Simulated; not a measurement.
## Run report: BN, geometry relaxation

The run: geometry relaxation of BN (2 atoms in the cell). Method and program: DFT PBE+D3(BJ), scalar-relativistic, plane waves, PAW, no spin polarisation.

The structure derives from a Materials Project entry.

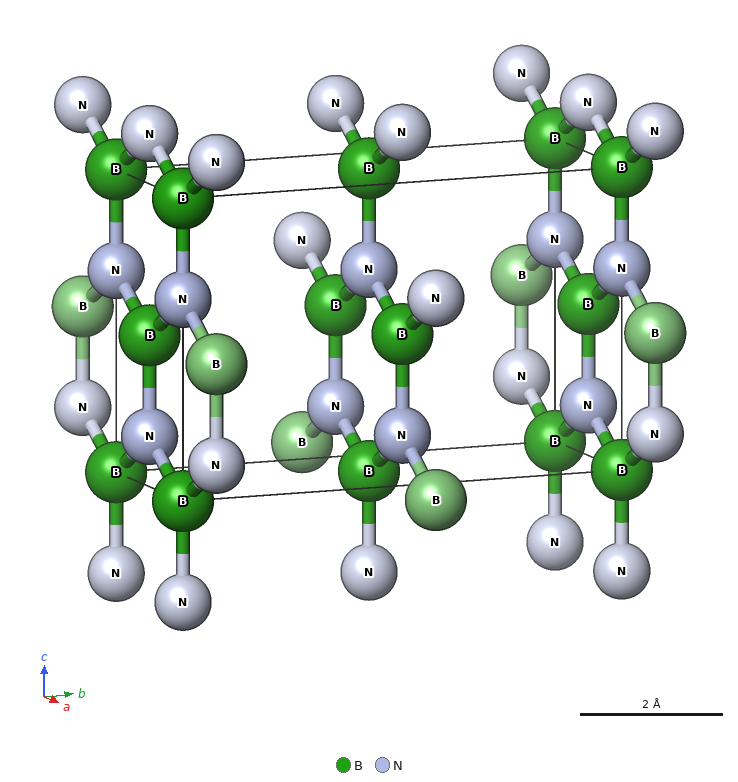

Fig. 1: The input geometry (ball-and-stick view of the cell 4 times as large as that of the calculation, set on its symmetry axes, seen slightly off an axis; neighbours outside the cell are drawn fainter). Near neighbours in the crystal (not all of them lie inside the picture): B has 3 N at 1.45 Å; N has 3 B at 1.45 Å.

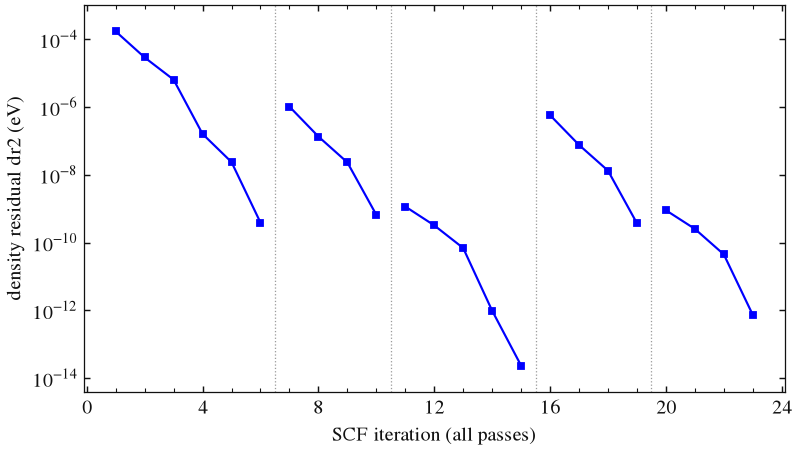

Fig. 2: Convergence of the self-consistent field: density residual dr2 against the SCF iteration. The dotted lines part the SCF passes of the relaxation: geometry steps, rejected trials and re-solves on a re-selected basis. The 5 passes take 4 to 6 iterations each, 23 in all.

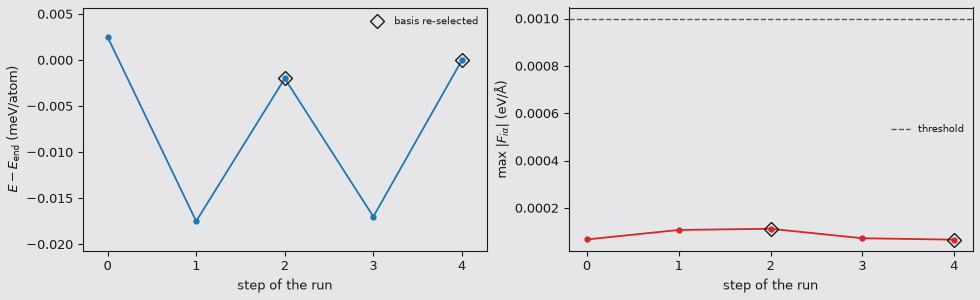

Fig. 3: Progress of the relaxation, step by step (the first geometry is step 0 here and step 1 in the log). The atoms keep their places relative to the cell (all moves are under 0.005 Å). Cell: a stays at 2.508 Å, b 6.679 → 6.673 Å (−0.1 %), c stays at 4.338 Å. Volume −0.1 %. The space group stays Fmm2 (No. 42). Over 2 geometry steps the energy falls by next to nothing (0.0 meV per atom). Pressure: −0.01 GPa at the start and 0.00 GPa at the end. 1 further SCF at an unchanged geometry re-selected the plane-wave basis for the new cell. The energy change given includes the shifts at the re-selections in mid-walk, which come without any move. A last SCF at the same geometry on a re-selected plane-wave basis shifts the energy by +0.0 meV per atom.

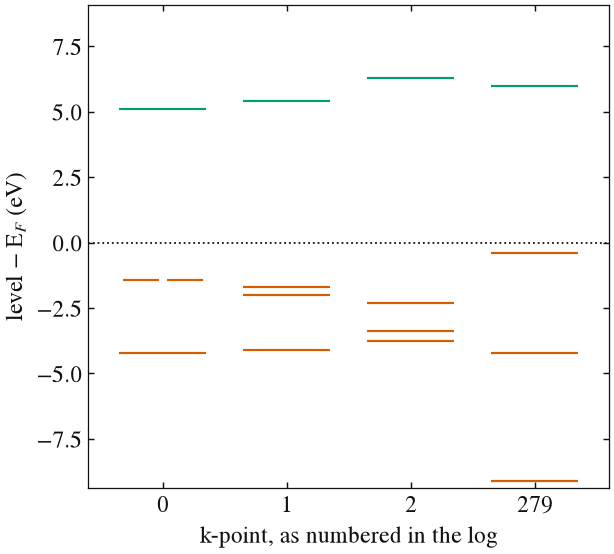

Fig. 4: Kohn–Sham levels near the Fermi level (dotted) at the few k-points that the log prints; levels within 0.02 eV of each other stand side by side. Among these points the highest filled and lowest empty levels are 5.47 eV apart; the gap on the full mesh, 3.66 eV, has an edge at a point that isn't printed.

These pictures come from the run below.

Input file
```yaml
crystal:
  lattice:
    - [0.0, 3.3394821895, 2.1688319106]
    - [1.2538424675, 0.0, 2.1688319106]
    - [1.2538424675, 3.3394821895, 0.0]
  atoms:
    - { symbol: B, position: [0.0001068737, 0.0001068737, 0.9998931263] }
    - { symbol: "N", position: [0.6665931163, 0.6665931163, 0.3334068837] }
basis:
  ecutwfc: 420
kpoints:
  mp_grid: { grid: [12, 12, 12] }
hamiltonian:
  xc: pbe
  dispersion: d3bj
scf:
  occupations: { method: fixed }
output:
  forces: true
  stress: true
  eigenvalues: true
relax:
  adjacent_minimum: "off"
  f_tol: 0.001
  max_steps: 60
  cell: { stress_tol: 0.01 }
```

Launched with:
```bash
dft run input.yaml --threads 1 --pin off --max-ram 2560MiB --backend cpu --events-out ev --progress --plain --runs-dir out
```

What the program printed
```
Engine: dft, x86_64-unknown-linux-gnu
Pseudopotentials: kind: paw
Pseudopotential: B, paw, valence charge 3, recommended cutoff 420 eV (normal), B.paw
Pseudopotential: N, paw, valence charge 5, recommended cutoff 420 eV (normal), N.paw
Functional definition: PBE
  parameter kappa = 0.804
  parameter beta = 0.06672455060314922
  exchange = pbe_x(kappa = kappa, mu = beta*pi^2/3)
  correlation = pbe_c(beta = beta)
Crystal: 2 atoms, lattice volume = 18.163 Å³
Basis set: ecut = 420 eV, 353 PW (Γ), exchange–correlation on 54×36×48 points (8 copies of the dense FFT grid, shifted against one another)
Bands: 8, of which v1, the nominal top of the filled ones, is band 4 counted from 1 (3 counted from 0)
Symmetry: 4 space group operations
Space group: Fmm2 (ITA 42), of the structure as read, at distance tolerance 2.6e-5 Å
k-points: 280 of 1728 (time reversal used)
Non-local potential: B, projectors of the file, l = 0: 2, l = 1: 2, l = 2: 1
Non-local potential: N, projectors of the file, l = 0: 2, l = 1: 2, l = 2: 1
PAW form: soft (Blöchl's): semilocal exchange-correlation on the pseudo side does not see the compensation charge
PAW one-centre angular grid: B, 110 points (default); XC on 64 Gauss nodes
PAW one-centre angular grid: N, 110 points (default); XC on 64 Gauss nodes
Initial density: superposition of atomic densities (neutral atoms: chi_scale 0, normalization atom), corrected by the library's trained network
Initial wavefunctions: pseudopotential atomic-orbital guess
Functional: x = pbe(κ = 0.804, μ = 0.2195149727645171), c = pbe(β = 0.06672455060314922)
SCF iter   1: F=—  HF=-542.681794 eV  |F-HF|=—  |Δ(HF+E_count)|=         —  Δρ=1.60e-3  dr2=1.71e-4  ethr=1.77e-3  ⟨swp⟩=4.0  Hψ=12753  notcnv=0  defer=459
preconditioner: auto → none  [insulator: Δε(μ)=3.650 eV  Ē_g=18.573 eV  n_scr=2 (ndim 8)  ℏωp=24.6 eV  f_vac=0.006  ε∞_Penn≈2.8]
SCF iter   2: F=—  HF=-542.682725 eV  |F-HF|=—  |Δ(HF+E_count)|=   9.31e-4  Δρ=8.33e-4  dr2=2.91e-5  ethr=2.14e-6  ⟨swp⟩=2.0  Hψ=6161  notcnv=0  defer=559
SCF iter   3: F=—  HF=-542.682883 eV  |F-HF|=—  |Δ(HF+E_count)|=   1.58e-4  Δρ=4.27e-4  dr2=6.43e-6  ethr=3.64e-7  ⟨swp⟩=2.0  Hψ=3574  notcnv=0  defer=487
SCF iter   4: F=—  HF=-542.682945 eV  |F-HF|=—  |Δ(HF+E_count)|=   6.19e-5  Δρ=4.72e-5  dr2=1.61e-7  ethr=8.04e-8  ⟨swp⟩=2.0  Hψ=3897  notcnv=0  defer=560
iter 5 did not close the SCF: its close was put off for the readings that it lacked (scf_convergence_deferred on its scf_iter line)
SCF iter   5: F=-542.682945 eV  HF=-542.682945 eV  |F-HF|=2.40e-8  |Δ(HF+E_count)|=   2.62e-8  Δρ=1.87e-5  dr2=2.38e-8  ethr=2.01e-9  ⟨swp⟩=1.2  Hψ=2412  notcnv=0  defer=560
SCF iter   6: F=-542.682945 eV  HF=-542.682945 eV  |F-HF|=4.65e-10  |Δ(HF+E_count)|=   2.84e-8  Δρ=2.13e-6  dr2=3.90e-10  ethr=2.97e-10  ⟨swp⟩=5.0  Hψ=12316  notcnv=0
SCF 1 converged in 6 iterations: F = -542.682945 eV  dr2 = 3.90e-10
  greatest PAW one-centre occupation: 0.797 electrons in one spin orbital (limit 2), on the N atom at site 1 (counted from 0), in its partial waves of l = 0
relax step   1: F+E_penalty+E_count = -542.68294514 eV  Δ(F+E_penalty+E_count) = +0.000e0 eV  max|allowed force component| = 6.710e-5 eV/Å  Δτ_max = 0.0000 Å  P = -0.014 GPa  Ω = 18.163 Å³  (6 SCF iters, dr2 threshold 1.00e-7 eV, accepted)
Crystal: 2 atoms, lattice volume = 18.153 Å³
Initial density: handed on by an earlier stage of this run
Initial wavefunctions: those handed on with the density
iter 1 solved again at ethr=1.56e-8 eV; its pass at ethr=3.10e-3 eV (dr2=1.25e-6 eV) is discarded
SCF iter   1: F=—  HF=-542.682980 eV  |F-HF|=—  |Δ(HF+E_count)|=         —  Δρ=6.31e-5  dr2=1.03e-6  ethr=1.56e-8  ⟨swp⟩=2.0  Hψ=16383  notcnv=0
preconditioner: auto → none  [insulator: Δε(μ)=3.659 eV  Ē_g=18.577 eV  n_scr=2 (ndim 8)  ℏωp=24.7 eV  f_vac=0.002  ε∞_Penn≈2.8]
SCF iter   2: F=—  HF=-542.682985 eV  |F-HF|=—  |Δ(HF+E_count)|=   4.98e-6  Δρ=3.28e-5  dr2=1.35e-7  ethr=1.28e-8  ⟨swp⟩=2.5  Hψ=3260  notcnv=0
SCF iter   3: F=—  HF=-542.682985 eV  |F-HF|=—  |Δ(HF+E_count)|=   9.93e-9  Δρ=1.15e-5  dr2=2.33e-8  ethr=1.69e-9  ⟨swp⟩=2.5  Hψ=3338  notcnv=0
SCF iter   4: F=-542.682985 eV  HF=-542.682985 eV  |F-HF|=7.44e-10  |Δ(HF+E_count)|=   8.25e-9  Δρ=2.86e-6  dr2=6.62e-10  ethr=3.06e-11  ⟨swp⟩=4.8  Hψ=13996  notcnv=0
SCF 2 converged in 4 iterations: F = -542.682985 eV  dr2 = 6.62e-10
relax step   2: F+E_penalty+E_count = -542.68298463 eV  Δ(F+E_penalty+E_count) = -3.949e-5 eV  max|allowed force component| = 1.070e-4 eV/Å  Δτ_max = 0.0000 Å  P = -0.004 GPa  Ω = 18.153 Å³  energy of the carried Pulay correction = +3.829e-5 eV  (4 SCF iters, dr2 threshold 2.45e-9 eV, accepted)
Initial wavefunctions: pseudopotential atomic-orbital guess (no wavefunctions were taken with the density)
iter 1 solved again at ethr=5.96e-8 eV; its pass at ethr=3.10e-3 eV (dr2=4.77e-6 eV) is discarded
SCF iter   1: F=—  HF=-542.682950 eV  |F-HF|=—  |Δ(HF+E_count)|=         —  Δρ=4.67e-6  dr2=1.16e-9  ethr=5.96e-8  ⟨swp⟩=3.4  Hψ=19476  notcnv=0  defer=493
preconditioner: auto → none  [insulator: Δε(μ)=3.658 eV  Ē_g=18.577 eV  n_scr=2 (ndim 8)  ℏωp=24.7 eV  f_vac=0.003  ε∞_Penn≈2.8]
SCF iter   2: F=—  HF=-542.682954 eV  |F-HF|=—  |Δ(HF+E_count)|=   4.81e-6  Δρ=2.08e-6  dr2=3.23e-10  ethr=1.45e-11  ⟨swp⟩=2.1  Hψ=3393  notcnv=0  defer=439
SCF iter   3: F=—  HF=-542.682954 eV  |F-HF|=—  |Δ(HF+E_count)|=  5.13e-10  Δρ=9.96e-7  dr2=6.92e-11  ethr=4.04e-12  ⟨swp⟩=2.4  Hψ=3284  notcnv=0  defer=439
SCF iter   4: F=—  HF=-542.682954 eV  |F-HF|=—  |Δ(HF+E_count)|=  9.04e-11  Δρ=1.20e-7  dr2=9.81e-13  ethr=8.65e-13 (applied; sched 1.00e-12)  ⟨swp⟩=2.7  Hψ=3414  notcnv=0  defer=439
SCF iter   5: F=-542.682954 eV  HF=-542.682954 eV  |F-HF|=0.00e0  |Δ(HF+E_count)|=  2.39e-12  Δρ=2.13e-8  dr2=2.35e-14  ethr=1.00e-12  ⟨swp⟩=6.8  Hψ=11036  notcnv=0
SCF 3 converged in 5 iterations: F = -542.682954 eV  dr2 = 2.35e-14
relax step   3: F+E_penalty+E_count = -542.68295436 eV  Δ(F+E_penalty+E_count) = +3.027e-5 eV  max|allowed force component| = 1.122e-4 eV/Å  Δτ_max = 0.0000 Å  P = -0.008 GPa  Ω = 18.153 Å³  stress off target by 1.62e-2 GPa  SCF on the basis re-selected at this cell (its energy is not comparable with the rows above)  (5 SCF iters)
basis re-selected at this cell: Δ(F+E_penalty+E_count) = +3.027e-5 eV, ΔP = -0.003 GPa vs the last step (what re-selecting the basis moved, of the pressure what is left beyond the Pulay correction that the steps carried, after the strain that the cell walked since its last selection, with what the two solves' SCF thresholds leave and, on support functions, any second-order correction that the steps lacked; it is no measure of the basis error at this ecutwfc). This SCF's stress stands 1.62e-2 GPa from its target on what of the cell is left free (relax.cell.stress_tol is 1.00e-2 GPa) and its largest allowed force component is 1.12e-4 eV/Å (relax.f_tol is 1.00e-3 eV/Å): not within both, so this SCF does not close the relaxation
Crystal: 2 atoms, lattice volume = 18.146 Å³
iter 1 solved again at ethr=8.73e-9 eV; its pass at ethr=3.10e-3 eV (dr2=6.99e-7 eV) is discarded
SCF iter   1: F=—  HF=-542.682979 eV  |F-HF|=—  |Δ(HF+E_count)|=         —  Δρ=4.72e-5  dr2=5.76e-7  ethr=8.73e-9  ⟨swp⟩=2.0  Hψ=16383  notcnv=0
preconditioner: auto → none  [insulator: Δε(μ)=3.657 eV  Ē_g=18.578 eV  n_scr=2 (ndim 8)  ℏωp=24.7 eV  f_vac=0.002  ε∞_Penn≈2.8]
SCF iter   2: F=—  HF=-542.682983 eV  |F-HF|=—  |Δ(HF+E_count)|=   4.99e-6  Δρ=2.46e-5  dr2=7.63e-8  ethr=7.20e-9  ⟨swp⟩=2.5  Hψ=3263  notcnv=0
SCF iter   3: F=—  HF=-542.682984 eV  |F-HF|=—  |Δ(HF+E_count)|=   6.81e-9  Δρ=8.67e-6  dr2=1.33e-8  ethr=9.54e-10  ⟨swp⟩=2.5  Hψ=3348  notcnv=0
SCF iter   4: F=-542.682984 eV  HF=-542.682984 eV  |F-HF|=4.26e-10  |Δ(HF+E_count)|=   4.93e-9  Δρ=2.14e-6  dr2=3.73e-10  ethr=8.16e-12  ⟨swp⟩=4.4  Hψ=13270  notcnv=0
SCF 4 converged in 4 iterations: F = -542.682984 eV  dr2 = 3.73e-10
relax step   4: F+E_penalty+E_count = -542.68298351 eV  Δ(F+E_penalty+E_count) = -2.915e-5 eV  max|allowed force component| = 7.186e-5 eV/Å  Δτ_max = 0.0000 Å  P = -0.002 GPa  Ω = 18.146 Å³  energy of the carried Pulay correction = +2.876e-5 eV  (4 SCF iters, dr2 threshold 6.53e-10 eV, accepted)
iter 1 solved again at ethr=5.91e-8 eV; its pass at ethr=3.10e-3 eV (dr2=4.72e-6 eV) is discarded
SCF iter   1: F=—  HF=-542.682945 eV  |F-HF|=—  |Δ(HF+E_count)|=         —  Δρ=4.49e-6  dr2=9.01e-10  ethr=5.91e-8  ⟨swp⟩=3.4  Hψ=19432  notcnv=0  defer=493
eigensolver tolerance schedule: the retry pair's looser diagonalisation over-reported the residual by 5244.22 of it (diagonalisation noise at 0.11 of the residual, at the tolerance the schedule requests for it); recorded, not acted on — ethr = c·dr2/N_el stays at c = 1.0e-1
SCF iter   2: F=—  HF=-542.682950 eV  |F-HF|=—  |Δ(HF+E_count)|=   5.45e-6  Δρ=2.01e-6  dr2=2.54e-10  ethr=1.13e-11  ⟨swp⟩=2.1  Hψ=3400  notcnv=0  defer=439
SCF iter   3: F=—  HF=-542.682950 eV  |F-HF|=—  |Δ(HF+E_count)|=  4.26e-10  Δρ=9.48e-7  dr2=4.49e-11  ethr=3.18e-12  ⟨swp⟩=2.8  Hψ=3373  notcnv=0  defer=440
SCF iter   4: F=-542.682950 eV  HF=-542.682950 eV  |F-HF|=1.82e-12  |Δ(HF+E_count)|=  1.08e-10  Δρ=1.17e-7  dr2=7.40e-13  ethr=1.00e-12  ⟨swp⟩=6.0  Hψ=13471  notcnv=0
SCF 5 converged in 4 iterations: F = -542.682950 eV  dr2 = 7.40e-13
relax step   5: F+E_penalty+E_count = -542.68295003 eV  Δ(F+E_penalty+E_count) = +3.348e-5 eV  max|allowed force component| = 6.606e-5 eV/Å  Δτ_max = 0.0000 Å  P = -0.003 GPa  Ω = 18.146 Å³  stress off target by 5.36e-3 GPa  SCF on the basis re-selected at this cell (its energy is not comparable with the rows above)  (4 SCF iters)
basis re-selected at this cell: Δ(F+E_penalty+E_count) = +3.348e-5 eV, ΔP = -0.002 GPa vs the last step (what re-selecting the basis moved, of the pressure what is left beyond the Pulay correction that the steps carried, after the strain that the cell walked since its last selection, with what the two solves' SCF thresholds leave and, on support functions, any second-order correction that the steps lacked; it is no measure of the basis error at this ecutwfc). This SCF's stress stands 5.36e-3 GPa from its target on what of the cell is left free (relax.cell.stress_tol is 1.00e-2 GPa) and its largest allowed force component is 6.61e-5 eV/Å (relax.f_tol is 1.00e-3 eV/Å): within both
SCF converged after 4 iterations
Free energy (F): -542.682950 eV
Harris-Foulkes:  -542.682950 eV  (|F-HF|=1.82e-12)
Internal energy: -542.682950 eV  (E = F + TS)
E sigma→0 (E₀):  -542.682950 eV
Fermi energy:    4.800569 eV
--- Per-component energies (eV) ---
  E_band       = -19.482416
  E_kinetic    = 183.314914
  E_local      = -348.663748  (includes V_loc(G=0)·N_el)
  E_nonlocal   = 57.802997
  E_hartree    = 112.631223
  E_xc         = -92.185559
  E_vxc        = -114.370343  (∫ρ·V_xc dr)
  E_paw        = -206.805835  (= ΣΔE_a)
  E_vpaw       = -22.828791  (= ΣTr[D̂ρ^β])
  E_aug_tail   = 0.000101  (compensation charges beyond the density's cutoff)
  E_ewald      = -248.496724
  E_disp       = -0.280319  (pairwise vdW)
  E_smearing   = -0.000000  (= −TS)
  E_closure    = 0.000000  (closes the sum)
  Σ components = -542.682950   (vs F -542.682950, Δ=0.00e0)
--- Forces (eV/Å), atoms counted from 1 ---
  atom   1  B     -0.00000000     0.00000000     0.00006606
  atom   2  N      0.00000000    -0.00000000    -0.00006606
  max |Σ_I F_I| component: 1.83e-9 eV/Å
--- Stress (GPa, compression-positive) ---
       -0.001438       0.000000      -0.000000
        0.000000      -0.005360      -0.000000
       -0.000000      -0.000000      -0.002974
  P = ⅓ Tr σ = -0.0033 GPa (-0.033 kbar)
--- Band table (eV; the first three rows and the last of 280) ---
  k-point 0: bands = ["-13.0993", "0.5646", "3.3647", "3.3689", "9.8906", "16.2708", "16.3693", "17.7937"]
  k-point 1: bands = ["-12.9593", "0.6861", "2.8059", "3.1086", "10.2178", "16.2622", "16.8870", "17.2934"]
  k-point 2: bands = ["-12.5478", "1.0363", "1.4153", "2.4808", "11.0682", "15.9418", "16.1327", "18.4839"]
  k-point 279: bands = ["-9.9467", "-4.3169", "0.5790", "4.4175", "10.7903", "14.1712", "17.1440", "18.8028"]
--- Relaxed structure (3 steps of the walk, 3 accepted, 2 SCFs on fresh bases) ---
  F+E_penalty+E_count = -542.68295003 eV   max|allowed force component| = 6.606e-5 eV/Å   (the final SCF, on the basis selected at the relaxed cell)
  cell:  # Å, volume = 18.1461 Å³
    - [-3.474126333457876e-33, 3.3364789380560986, 2.168807853212382]
    - [1.2538423047506553, -1.096080846457703e-19, 2.168807853212382]
    - [1.2538423047506553, 3.3364789380560986, -1.6877022359858968e-19]
  atoms:
    - { symbol: B, position: [0.00010759529820361037, 0.00010759529820361037, 0.9998924047017964] }
    - { symbol: N, position: [0.6665923947017963, 0.6665923947017963, 0.3334076052982037] }
```

Trajectory as extended XYZ (Å, eV, eV/Å), 5 frames, from step=1 to step=5
```
2
Lattice="0.0000 3.3395 2.1688 1.2538 0.0000 2.1688 1.2538 3.3395 0.0000" Properties=species:S:1:pos:R:3:forces:R:3 step=1 energy=-542.68295 pressure_GPa=-0.01
B     1.2538    3.3395    0.0005    0.0000   0.0000   0.0001
N     1.2538    3.3395    2.8915    0.0000   0.0000  -0.0001
2
Lattice="0.0000 3.3378 2.1688 1.2538 0.0000 2.1688 1.2538 3.3378 0.0000" Properties=species:S:1:pos:R:3:forces:R:3 step=2 energy=-542.68299 pressure_GPa=-0.00
B     1.2538    3.3378    0.0005    0.0000   0.0000   0.0001
N     1.2538    3.3378    2.8914    0.0000   0.0000  -0.0001
2
Lattice="0.0000 3.3378 2.1688 1.2538 0.0000 2.1688 1.2538 3.3378 0.0000" Properties=species:S:1:pos:R:3:forces:R:3 step=3 energy=-542.68295 pressure_GPa=-0.01
B     1.2538    3.3378    0.0005    0.0000   0.0000   0.0001
N     1.2538    3.3378    2.8914    0.0000   0.0000  -0.0001
2
Lattice="0.0000 3.3365 2.1688 1.2538 0.0000 2.1688 1.2538 3.3365 0.0000" Properties=species:S:1:pos:R:3:forces:R:3 step=4 energy=-542.68298 pressure_GPa=-0.00
B     1.2538    3.3365    0.0005    0.0000   0.0000   0.0001
N     1.2538    3.3365    2.8914    0.0000   0.0000  -0.0001
2
Lattice="0.0000 3.3365 2.1688 1.2538 0.0000 2.1688 1.2538 3.3365 0.0000" Properties=species:S:1:pos:R:3:forces:R:3 step=5 energy=-542.68295 pressure_GPa=-0.00
B     1.2538    3.3365    0.0005    0.0000   0.0000   0.0001
N     1.2538    3.3365    2.8914    0.0000   0.0000  -0.0001
```

Summary

```json
{"quantity": "outcome", "value": "converged"}
{"quantity": "space group (tolerance 0.01 Å)", "value": "Fmm2 (42)"}
{"quantity": "electrons treated", "value": "8"}
{"quantity": "free energy", "value": "−542.6830 eV"}
{"quantity": "Fermi energy", "value": "4.801 eV"}
{"quantity": "gap on the k-point mesh", "value": "3.66 eV"}
{"quantity": "pressure", "value": "0.00 GPa"}
{"quantity": "final volume", "value": "18.15 Å³"}
{"quantity": "largest force (length of the vector) at the end", "value": "under 0.001 eV/Å"}
{"quantity": "final cell", "value": "a = 3.979 Å, b = 2.505 Å, c = 3.564 Å, α = 79.86°, β = 38.29°, γ = 61.85°"}
{"quantity": "hardware", "value": "1 thread of an x86-64 CPU, shared host"}
{"quantity": "wall time", "value": "14 s"}
{"quantity": "peak memory", "value": "0.49 GiB"}
```

Hardware: one thread of Intel Xeon 6975P-C (Granite Rapids). The machine was shared with other jobs. The program was a development build.
